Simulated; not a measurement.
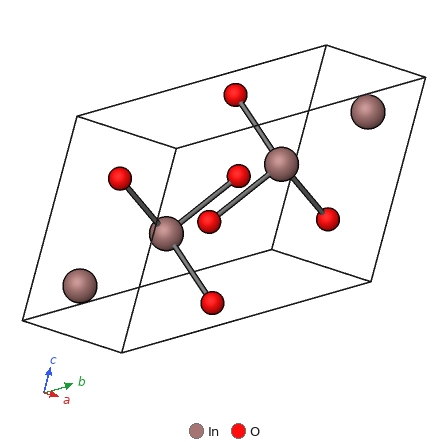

System: Zn on In in In₂O₃. The picture shows the cell.

Structure:
```yaml
crystal:
  lattice:
    - [2.78760, 1.60940, 4.91900]
    - [-2.78760, 1.60940, 4.91900]
    - [0.00000, -3.21890, 4.91900]
  atoms:
    - { symbol: In, position: [0.64280, 0.64280, 0.64280] }
    - { symbol: In, position: [0.85720, 0.85720, 0.85720] }
    - { symbol: In, position: [0.35720, 0.35720, 0.35720] }
    - { symbol: In, position: [0.14280, 0.14280, 0.14280] }
    - { symbol: O, position: [0.04660, 0.75000, 0.45340] }
    - { symbol: O, position: [0.75000, 0.45340, 0.04660] }
    - { symbol: O, position: [0.45340, 0.04660, 0.75000] }
    - { symbol: O, position: [0.95340, 0.25000, 0.54660] }
    - { symbol: O, position: [0.54660, 0.95340, 0.25000] }
    - { symbol: O, position: [0.25000, 0.54660, 0.95340] }
```

How it was computed, with an electronic-structure code: plane-wave DFT with PAW datasets, no spin-orbit coupling: charge states of a defect in a supercell, each relaxed, energies with the Fermi level at the host's valence band top, point-charge and alignment terms added, levels over that top; states with a carrier in a band of the host get no energy and no level, and a charge is named only where none of them lies lower; host gap over the whole zone. Level: PBE.

host atoms in supercell 40; wave cutoff 420 eV; k mesh 2×2×2; k shift (0.5, 0.5, 0.5) (mesh steps); xc grid 2; gaussian smearing 0.02 eV; start displacement 0 Å; electrons started on no chosen atoms; host gap 0.962 eV.

What does the calculation give for the formation energy of each charge state against the Fermi level?

The stable charge changes at 0.26 eV (0/−1) above the valence band top. Of the charges run, the lowest is 0 at the valence band top, −1 at mid-gap and −1 at the conduction band bottom, 0.96 eV higher. With the Fermi level at mid-gap the formation energy is 2.3 eV against the elements' standard states.

```
charge  formation energy with the Fermi level at the valence band top (eV)
     0                                                                2.48
    -1                                                                2.74
```

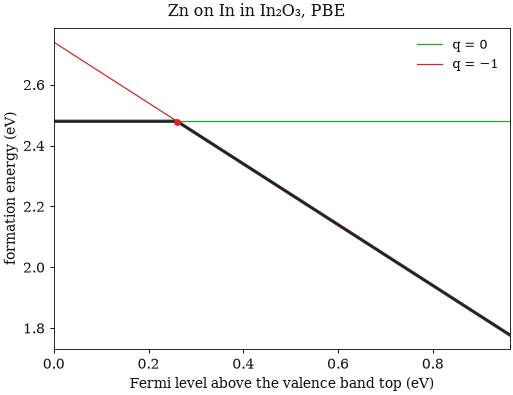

The thick line follows the lowest charge state; the axis spans the host's computed gap.

Note: no random start, atoms held to the supercell's symmetry; small supercell.

Wall-clock times with 40 atoms in the input: PBE single point, 2.4 s; PBE relaxation (2 runs), 35 to 89 s each. They ran on 8 threads of Arm Neoverse V2. Launch command: `dft run input.yaml --threads 8 --pin off --max-ram 16384MiB --backend cpu --events-out ev --progress --plain --runs-dir out`. This isn't a like-for-like benchmark. The machines were shared, so the times are rough. The program was a development build.
